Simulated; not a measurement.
System: WN₂, space group P6_3/mmc (No. 194).

The given structure:
```
W N
1.0
     2.92256    0.00000    0.00000
    -1.46128    2.53101    0.00000
     0.00000    0.00000    7.76140
W N
2 4
Direct
  0.33333 0.66667 0.75000
  0.66667 0.33333 0.25000
  0.00000 0.00000 0.90959
  0.00000 0.00000 0.09041
  0.00000 0.00000 0.40959
  0.00000 0.00000 0.59041
```

Calculation: volume and cell lengths of one structure relaxed by several density functionals; plane waves with PAW datasets, Γ-centred k mesh. All runs: no spin polarisation.

- occupations: Gaussian
- smearing width: 0.02 eV

The space group named is that of the starting cell.

Predict the volume by functional. The cases: LDA; PBE; PBE+D3(BJ).

LDA gives 9.236 Å³/atom, PBE+D3(BJ) 9.494 Å³/atom and PBE 9.655 Å³/atom.

| functional | volume (Å³/atom) | gap on the k mesh (eV) |
| --- | --- | --- |
| LDA | 9.236 | 1.419 |
| PBE | 9.655 | 1.272 |
| PBE+D3(BJ) | 9.494 | 1.297 |

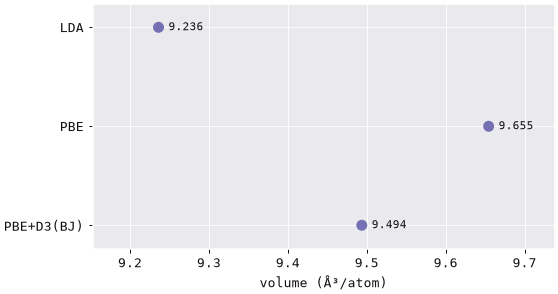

Time and hardware: 3 of the runs behind this (inputs of 6 atoms) needed 14 to 69 s of wall time each, on 1 to 4 threads of Arm Neoverse V1 or Intel Xeon at 2.7 GHz. The hosts were shared with other jobs. The program was a development build.
